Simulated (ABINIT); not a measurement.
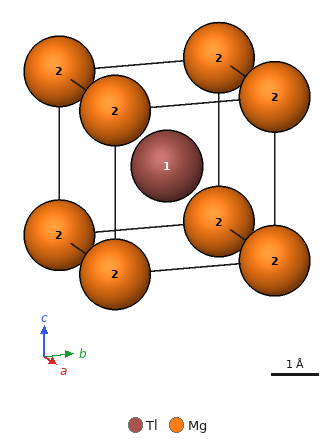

The structure as given in the input (spheres-only view of the cell of the calculation, seen slightly off an axis; atoms are numbered from 1 in the order of the input). An atom can appear more than once, as a periodic image.

Optical-spectrum calculation of MgTl (part 1 of 2)

System: MgTl (Pm-3m, 2 atoms in the cell).
Method: Kohn-Sham DFT of a periodic cell, PBEsol, PseudoDojo NC SR PBEsol v0.4.1 standard, no spin polarisation (ABINIT 10.8.3).

The structure derives from an entry of the Crystallography Open Database.

Log
```
.Version 10.8.3 of ABINIT
 DATASET    1 : space group Pm -3 m (#221); Bravais cP (primitive cubic)
================================================================================
 Values of the parameters that define the memory need for DATASET  1.
     intxc =       0    ionmov =       0      iscf =       7    lmnmax =       6
     lnmax =       6     mgfft =      40  mpssoang =       3    mqgrid =    3001
     natom =       2  nloc_mem =       1    nspden =       1   nspinor =       1
    nsppol =       1      nsym =      48    n1xccc =    2501    ntypat =       2
    occopt =       6   xclevel =       2
       mpw =        3671          nfft =       64000          nkpt =          56
================================================================================
================================================================================

 DATASET    2 : space group Pm -3 m (#221); Bravais cP (primitive cubic)
================================================================================
 Values of the parameters that define the memory need for DATASET  2.
     intxc =       0    ionmov =       0      iscf =      -3    lmnmax =       6
     lnmax =       6     mgfft =      40  mpssoang =       3    mqgrid =    3001
     natom =       2  nloc_mem =       1    nspden =       1   nspinor =       1
    nsppol =       1      nsym =      48    n1xccc =    2501    ntypat =       2
    occopt =       6   xclevel =       2
       mpw =        3671          nfft =       64000          nkpt =          56
================================================================================
================================================================================

 DATASET    3 : space group Pm -3 m (#221); Bravais cP (primitive cubic)
================================================================================
 Values of the parameters that define the memory need for DATASET  3.
     intxc =       0    ionmov =       0      iscf =       7    lmnmax =       6
     lnmax =       6     mgfft =      40  mpssoang =       3    mqgrid =    3001
     natom =       2  nloc_mem =       1    nspden =       1   nspinor =       1
    nsppol =       1      nsym =      48    n1xccc =    2501    ntypat =       2
    occopt =       6   xclevel =       2
       mpw =        3671          nfft =       64000          nkpt =          56
================================================================================
================================================================================

--------------------------------------------------------------------------------
------------- Echo of variables that govern the present computation ------------
--------------------------------------------------------------------------------
 -outvars: echo values of preprocessed input variables --------
            acell      1.8897261259E+00  1.8897261259E+00  1.8897261259E+00 Bohr
              amu      2.04383300E+02  2.43050000E+01
             ecut      3.80000000E+01 Hartree
           getden1          0
           getden2          1
           getden3          0
           getwfk1          0
           getwfk2          0
           getwfk3          2
             iscf1          7
             iscf2         -3
             iscf3          7
              ixc     -116133
           jdtset        1    2    3
                       outvar_i_n : Printing only first  50 k-points.
         kptrlatt       12    0    0      0   12    0      0    0   12
          kptrlen      8.22711166E+01
            natom           2
            nband1         16
            nband2         28
            nband3         24
           nbdbuf1          0
           nbdbuf2          4
           nbdbuf3          0
           ndtset           3
            ngfft          40      40      40
             nkpt          56
            nstep1         80
            nstep2        120
            nstep3         80
             nsym          48
           ntypat           2
                       prtocc : prtvol=0, do not print more k-points.
                       prtocc : prtvol=0, do not print more k-points.
                       prtocc : prtvol=0, do not print more k-points.
           occopt           6
        optdriver1          0
        optdriver2          0
        optdriver3          8
           prtden1          1
           prtden2          0
           prtden3          1
        prtebands           0
           prteig           0
           prtevk1          0
           prtevk2          0
           prtevk3          1
            prtwf1          0
            prtwf2          1
            prtwf3          1
            rprim      3.6280000000E+00  0.0000000000E+00  0.0000000000E+00
                       0.0000000000E+00  3.6280000000E+00  0.0000000000E+00
                       0.0000000000E+00  0.0000000000E+00  3.6280000000E+00
           shiftk      5.00000000E-01  5.00000000E-01  5.00000000E-01
          spgroup         221
           tolvrs1     1.00000000E-12
           tolvrs2     0.00000000E+00
           tolvrs3     0.00000000E+00
           tolwfr1     0.00000000E+00
           tolwfr2     1.00000000E-12
           tolwfr3     0.00000000E+00
           tsmear      7.34986000E-03 Hartree
            typat      1  2
         wfk_task1          0
         wfk_task2          0
         wfk_task3          7
                       outvars : Printing only first  50 k-points.
           xangst      1.8140000000E+00  1.8140000000E+00  1.8140000000E+00
                       0.0000000000E+00  0.0000000000E+00  0.0000000000E+00
            xcart      3.4279631924E+00  3.4279631924E+00  3.4279631924E+00
                       0.0000000000E+00  0.0000000000E+00  0.0000000000E+00
             xred      5.0000000000E-01  5.0000000000E-01  5.0000000000E-01
                       0.0000000000E+00  0.0000000000E+00  0.0000000000E+00
            znucl       81.00000   12.00000

================================================================================

 chkinp: Checking input parameters for consistency, jdtset=   1.

 chkinp: Checking input parameters for consistency, jdtset=   2.

 chkinp: Checking input parameters for consistency, jdtset=   3.

================================================================================
== DATASET  1 ==================================================================

--- !DatasetInfo
iteration_state: {dtset: 1, }
dimensions: {natom: 2, nkpt: 56, mband: 16, nsppol: 1, nspinor: 1, nspden: 1, mpw: 3671, }
cutoff_energies: {ecut:  38.0, pawecutdg:  -1.0, }
electrons: {nelect:   2.30000000E+01, charge:   0.00000000E+00, occopt:   6.00000000E+00, tsmear:   7.34986000E-03, }
meta: {optdriver: 0, ionmov: 0, optcell: 0, iscf: 7, paral_kgb: 0, }
...

 Real(R)+Recip(G) space primitive vectors, cartesian coordinates (Bohr,Bohr^-1):
 R(1)=  6.8559264  0.0000000  0.0000000  G(1)=  0.1458592  0.0000000  0.0000000
 R(2)=  0.0000000  6.8559264  0.0000000  G(2)=  0.0000000  0.1458592  0.0000000
 R(3)=  0.0000000  0.0000000  6.8559264  G(3)=  0.0000000  0.0000000  0.1458592
 Unit cell volume ucvol=  3.2225409E+02 bohr^3
 Angles (23,13,12)=  9.00000000E+01  9.00000000E+01  9.00000000E+01 degrees

 getcut: wavevector=  0.0000  0.0000  0.0000  ngfft=  40  40  40
         ecut(hartree)=     38.000   => boxcut(ratio)=   2.10250

--- Pseudopotential description ------------------------------------------------
- pspini: atom type   1  psp file is ./Tl.upf
  81.00000  13.00000  180301                  znucl, zion, pspdat
12 -116133 2 -1 2008                          pspcod,pspxc,lmax,lloc,mmax
     nproj     2     2     2

- pspini: atom type   2  psp file is ./Mg.upf
  12.00000  10.00000  180301                  znucl, zion, pspdat
12 -116133 1 -1 1510                          pspcod,pspxc,lmax,lloc,mmax
     nproj     2     2     0

   1.06779365E+03                                ecore*ucvol(ha*bohr**3)
--------------------------------------------------------------------------------

================================================================================

--- !BeginCycle
iteration_state: {dtset: 1, }
solver: {iscf: 7, nstep: 80, nline: 4, wfoptalg: 0, }
tolerances: {tolvrs: 1.00E-12, }
...

     iter   Etot(hartree)      deltaE(h)  residm     vres2
 ETOT  1  -119.87977995520    -1.199E+02 2.030E-01 7.523E+00
 ETOT  2  -120.00128768015    -1.215E-01 6.778E-02 1.995E+00
 ETOT  3  -120.00153865666    -2.510E-04 1.515E-03 6.776E-02
 ETOT  4  -120.00156341485    -2.476E-05 2.394E-03 8.076E-03
 ETOT  5  -120.00156441268    -9.978E-07 6.042E-04 3.992E-05
 ETOT  6  -120.00156441800    -5.314E-09 1.844E-04 6.161E-06
 ETOT  7  -120.00156441956    -1.568E-09 1.973E-04 6.075E-08
 ETOT  8  -120.00156441958    -1.178E-11 1.064E-04 1.473E-09
 ETOT  9  -120.00156441958    -1.165E-12 1.976E-04 6.026E-12
 ETOT 10  -120.00156441958     1.933E-12 8.290E-05 1.030E-14

 At SCF step   10       vres2   =  1.03E-14 < tolvrs=  1.00E-12 =>converged.

 Cartesian components of stress tensor (hartree/bohr^3)
  sigma(1 1)=  2.39867454E-05  sigma(3 2)=  0.00000000E+00
  sigma(2 2)=  2.39867454E-05  sigma(3 1)=  0.00000000E+00
  sigma(3 3)=  2.39867454E-05  sigma(2 1)=  0.00000000E+00

--- !ResultsGS
iteration_state: {dtset: 1, }
comment   : Summary of ground state results
lattice_vectors:
- [  6.8559264,   0.0000000,   0.0000000, ]
- [  0.0000000,   6.8559264,   0.0000000, ]
- [  0.0000000,   0.0000000,   6.8559264, ]
lattice_lengths: [   6.85593,    6.85593,    6.85593, ]
lattice_angles: [ 90.000,  90.000,  90.000, ] # degrees, (23, 13, 12)
lattice_volume:   3.2225409E+02
convergence: {deltae:  1.933E-12, res2:  1.030E-14, residm:  8.290E-05, diffor: null, }
etotal    :  -1.20001564E+02
entropy   :   0.00000000E+00
fermie    :   2.04257652E-01
cartesian_stress_tensor: # hartree/bohr^3
- [  2.39867454E-05,   0.00000000E+00,   0.00000000E+00, ]
- [  0.00000000E+00,   2.39867454E-05,   0.00000000E+00, ]
- [  0.00000000E+00,   0.00000000E+00,   2.39867454E-05, ]
pressure_GPa:  -7.0571E-01
xred      :
- [  5.0000E-01,   5.0000E-01,   5.0000E-01, Tl]
- [  0.0000E+00,   0.0000E+00,   0.0000E+00, Mg]
cartesian_forces: # hartree/bohr
- [ -0.00000000E+00,  -0.00000000E+00,  -0.00000000E+00, ]
- [ -0.00000000E+00,  -0.00000000E+00,  -0.00000000E+00, ]
force_length_stats: {min:   0.00000000E+00, max:   0.00000000E+00, mean:   0.00000000E+00, }
...

 Integrated electronic density in atomic spheres:
 ------------------------------------------------
 Atom  Sphere_radius  Integrated_density
    1        2.00000          9.37064675
    2        2.00000          8.26484913
================================================================================

 ----iterations are completed or convergence reached----

 Mean square residual over all n,k,spin=   14.677E-08; max=  82.904E-06
 reduced coordinates (array xred) for    2 atoms
       0.500000000000      0.500000000000      0.500000000000
       0.000000000000      0.000000000000      0.000000000000
 rms dE/dt=  0.0000E+00; max dE/dt=  0.0000E+00; dE/dt below (all hartree)
    1       0.000000000000      0.000000000000      0.000000000000
    2       0.000000000000      0.000000000000      0.000000000000

 cartesian coordinates (angstrom) at end:
    1      1.81400000000000     1.81400000000000     1.81400000000000
    2      0.00000000000000     0.00000000000000     0.00000000000000
```

The ABINIT run behind this (2 atoms in its input) took 5.2 min (wall time) on one thread of Intel Xeon Platinum 8488C (Sapphire Rapids). The host was shared with other jobs.
